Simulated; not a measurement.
# Calculations on NaHg2

Part 1: Vibrations

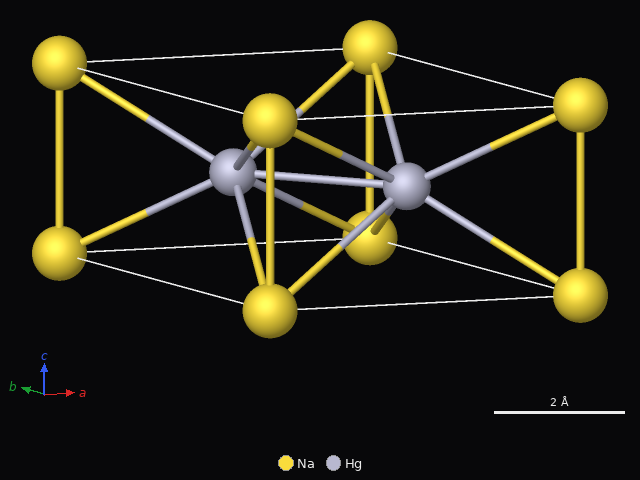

Phonons of crystalline NaHg2 relaxed at 2 GPa, space group P6/mmm (No. 191), at the zone centre. Style: ball-and-stick. Shown: the cell of the calculation, from a free direction.

The calculation used DFT LDA, scalar-relativistic, plane waves, PAW. Settings: plane-wave cutoff 420 eV; k-point mesh 12 × 12 × 14; occupations fermi dirac; smearing width 0.15 eV; target pressure 2 GPa; no spin polarisation.

The frequencies depend somewhat on the k-mesh and the smearing.

Q: Which optical modes does it have, at what frequencies, and is it stable there?

A: The calculation's cell holds 3 atoms, so there are 6 optical modes, in 4 levels. The optical modes span B₁g + E₂g + A₂u + E₁u. No level is unstable.

```
level  symmetry  frequency (cm⁻¹)         activity
    1       B₁g                35           silent
    2       E₂g               112     Raman-active
    3       A₂u               116  infrared-active
    4       E₁u               153  infrared-active
```

In this calculation the crystal has no gap, so free carriers would screen its infrared response.

The modes drawn as arrows (one member of each degenerate set):

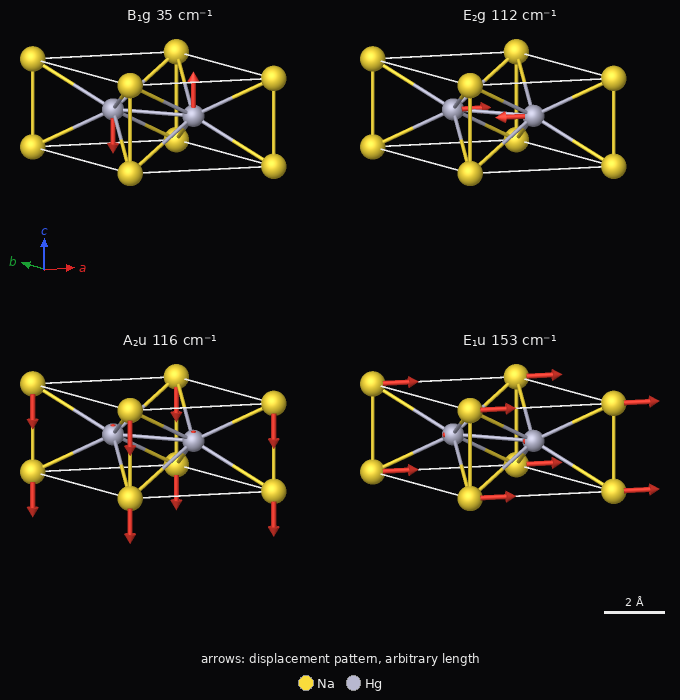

Part 2: One mode

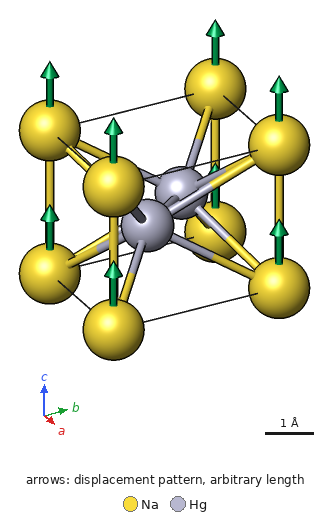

One vibrational mode of crystalline NaHg2 at the zone centre. The green arrows are the displacements of the atoms (eigenvector over the root of the mass), of arbitrary overall length and sign. The picture is a ball-and-stick view of the cell of the calculation, seen slightly off an axis.

Level of theory: DFT LDA, scalar-relativistic, plane waves, PAW. (plane-wave cutoff 420 eV; k-point mesh 12 × 12 × 14; occupations fermi dirac; smearing width 0.15 eV; no spin polarisation)

The frequencies depend somewhat on the k-mesh and the smearing.

**Describe the mode and give its frequency.**

This is the A₂u mode at 108 cm⁻¹, optical level 3 of 4, counted from below, infrared-active by symmetry. The Na sublattice moves against the Hg sublattice, along c; the kinetic energy is shared as Na 95 %, Hg 5 %. In this calculation the crystal has no gap, so free carriers would screen its infrared response.

Part 3: One mode

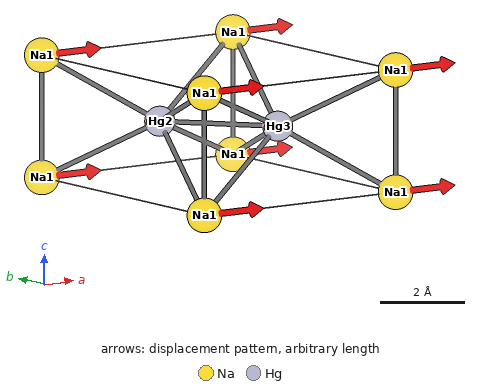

One vibrational mode of a crystal of NaHg₂ at 0.98 times its rest volume at the zone centre. The red arrows are the displacements of the atoms (eigenvector over the root of the mass), of arbitrary overall length and sign. Style: ball-and-stick. Shown: the cell of the calculation, from a free direction.

Level of theory: DFT LDA, scalar-relativistic, plane waves, PAW. Settings: plane-wave cutoff 420 eV; k-point mesh 12 × 12 × 14; occupations fermi dirac; smearing width 0.15 eV; no spin polarisation.

The frequencies depend somewhat on the k-mesh and the smearing.

Question: Describe the mode and give its frequency.

Answer: This is the E₁u mode (doubly degenerate; one member of the set is drawn) at 146 cm⁻¹, the highest optical level, infrared-active by symmetry. The Na sublattice moves against the Hg sublattice, along a; the kinetic energy is shared as Na 95 %, Hg 5 %. In this calculation the crystal has no gap, so free carriers would screen its infrared response.

Time and hardware: 3 timed runs behind this (LDA phonon) took 3.9 to 5 min of wall time each, on one thread of Arm Neoverse V1 or Arm Neoverse V2. Launch command: `dft run input.yaml --threads 1 --pin off --max-ram 3072MiB --backend cpu --events-out ev --progress --plain --runs-dir out`. The hosts were shared, so the times are rough. The program was a development build.
